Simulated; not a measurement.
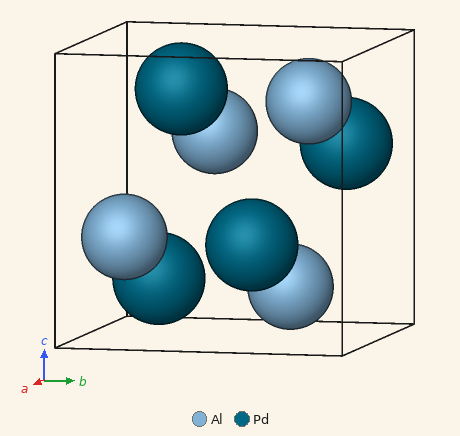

The image is a spheres-only drawing of a crystal, viewed slightly off an axis. The parallelepiped is the conventional unit cell.

Lattice: a = 4.866 Å, b = 4.866 Å, c = 4.866 Å, α = 90.00°, β = 90.00°, γ = 90.00°.

Question: What composition does the cell have?

Answer: AlPd. The cell holds 4 Al, 4 Pd, counting shared atoms by their share.

Question: Which of the 230 space groups is it?

Answer: P2_13 (No. 198), with Al on 4a and Pd on 4a.

Origin of the cell: a structure listed in the Materials Project. Earlier steps of the study may have refined or changed the cell and positions. The program was used for an electronic-structure calculation on it.

Cost: the PBE single point behind this (8 atoms in its input) took 2.1 s of wall time on one thread of Intel Xeon 6975P-C (Granite Rapids), with a peak memory of 0.4 GiB. The host was shared with other jobs. The program was a development build.
